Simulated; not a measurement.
A series of calculations on Ge

## 1. Relaxation

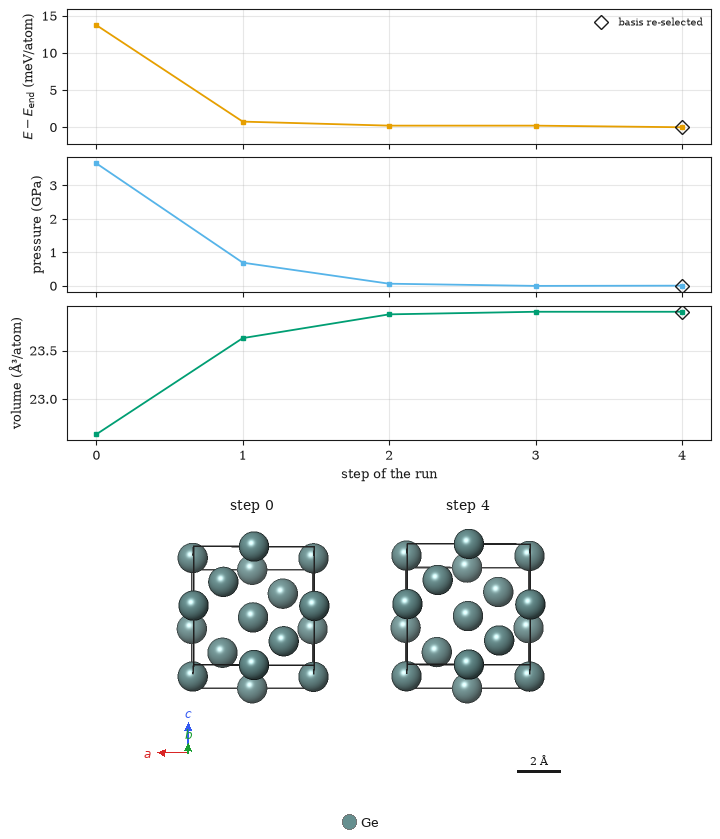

First and last geometry of a relaxation of crystalline Ge (set up in Fd-3m), with the history of the run. Style: spheres-only. Shown: the conventional cell (4 times the calculation's cell), from a free direction. Lengths and directions refer to the drawn axes.

All numbers below come from DFT PBE, scalar-relativistic, plane waves, PAW.

Input
```yaml
crystal:
  lattice:
    - [0.0, 2.82877, 2.82877]
    - [2.82877, 0.0, 2.82877]
    - [2.82877, 2.82877, 0.0]
  atoms:
    - { symbol: Ge, position: [0.5, 0.5, 0.5] }
    - { symbol: Ge, position: [0.75, 0.75, 0.75] }
basis:
  ecutwfc: 420
kpoints:
  mp_grid: { grid: [14, 14, 14] }
hamiltonian:
  xc: pbe
scf:
  occupations: { method: gaussian, width: 0.1 }
output:
  forces: true
  stress: true
  eigenvalues: true
relax:
  adjacent_minimum: "off"
  f_tol: 0.005
  max_steps: 80
  cell: { stress_tol: 0.05 }
```

Run as
```bash
dft run input.yaml --threads 1 --pin off --max-ram 2560MiB --backend cpu --events-out ev --progress --plain --runs-dir out
```

### Did the run converge, and what did it change?

It converged. The energy falls by 13.8 meV per atom in 3 accepted moves (4 points after the start). All forces vanish by symmetry, so only the cell relaxes. The pressure goes from 3.66 to 0.01 GPa. The SCF was repeated once at an unchanged geometry on a basis and grid sized afresh for the cell, which shifted the energy by 0.2 meV per atom at most. The atoms keep their places relative to the cell (all moves are under 0.005 Å). The volume changes by +5.6 %, with a = b = c 5.658 → 5.761 Å (+1.8 %). Among the contacts that change: Ge1–Ge2 2.450 → 2.495 Å. The space group stays Fd-3m (No. 227).

| step | E − E(0), meV/atom | pressure, GPa | volume, Å³/atom | note |
| --- | --- | --- | --- | --- |
| 0 | 0.00 | 3.66 | 22.636 |  |
| 1 | -13.00 | 0.69 | 23.629 |  |
| 2 | -13.54 | 0.07 | 23.874 |  |
| 3 | -13.54 | 0.00 | 23.901 |  |
| 4 | -13.75 | 0.01 | 23.901 | same geometry, new basis |

## 2. Relaxation

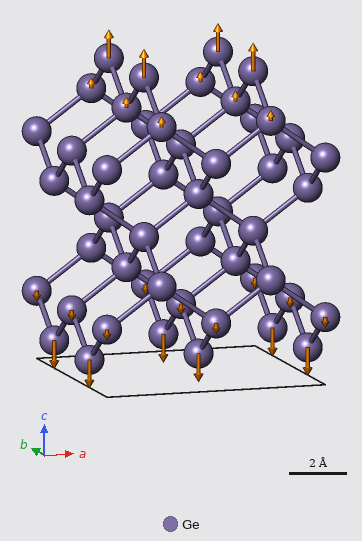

A relaxation of a slab of composition Ge (cut from the Fd-3m phase). The starting structure is drawn; orange arrows show the displacements, 20 times their true length.

Style: ball-and-stick. Shown: the 2 × 2 repeat of the cell, outlined in the plane, without the vacuum, slightly off an axis.

Case: (1 0 0) slab, atoms relaxed. The slab is the (1 0 0) face of Ge.

Method: DFT PBE, scalar-relativistic, plane waves, PAW. Set-up: plane-wave cutoff 420 eV; k-point mesh 9 × 9 × 1; occupations gaussian; smearing width 0.1 eV; no spin polarisation; dipole correction; atoms relaxed in a fixed cell; force threshold 0.02 eV/Å; at most 60 steps.

**What did the optimiser do to the structure, and how much energy did it gain?**

The largest moves relative to the layer's centre, 0.052 Å, are those of Ge atoms. The cell doesn't change. Some distances before and after: Ge–Ge 2.495 → 2.514 Å. Over 2 geometry steps the energy falls by 7.0 meV per cell of the calculation. Largest force component: 0.18 eV/Å at the start, 0.015 eV/Å at the end.

## 3. A change

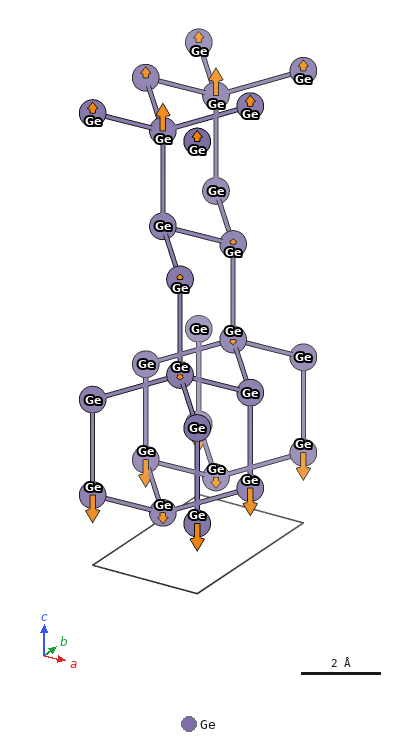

A (1 1 1) slab of Ge as cut from the relaxed bulk. The orange arrows show how the atoms are displaced, magnified 10 times. A ball-and-stick model of the 1 × 2 repeat of the cell, outlined in the plane, without the vacuum, seen slightly off an axis.

Level of theory: DFT PBE, scalar-relativistic, plane waves, PAW. (plane-wave cutoff 420 eV; occupations gaussian; smearing width 0.1 eV; no spin polarisation) The k-mesh is chosen for each cell (9×9×10, 9×9×1).

> Describe the change and its computed effect.

The atoms of the slab are relaxed at the bulk's in-plane cell. The surface energy (mean of the two faces) falls from 1.07 to 1.06 J/m². The top spacing, between the Ge and Ge planes, goes from 0.83 to 0.79 Å (−5.3 %), the bottom one (Ge to Ge) from 0.83 to 0.79 Å (−5.3 %). The work function of the top face goes from 4.66 to 4.63 eV. The cell doesn't change. The largest moves relative to the layer's centre, 0.074 Å, are those of Ge atoms. Some distances before and after: Ge–Ge 2.495 → 2.480 to 2.561 Å.

Wall time of the runs, where recorded: PBE single point (2 runs, 2 to 8 atoms), 10 to 33 s each; PBE relaxation (2 runs, 8 atoms), 2.1 to 3.8 min each. They ran on one thread of Arm Neoverse V1. The times give a sense of scale, and aren't a controlled comparison. The hosts were shared, and the program was a development build.
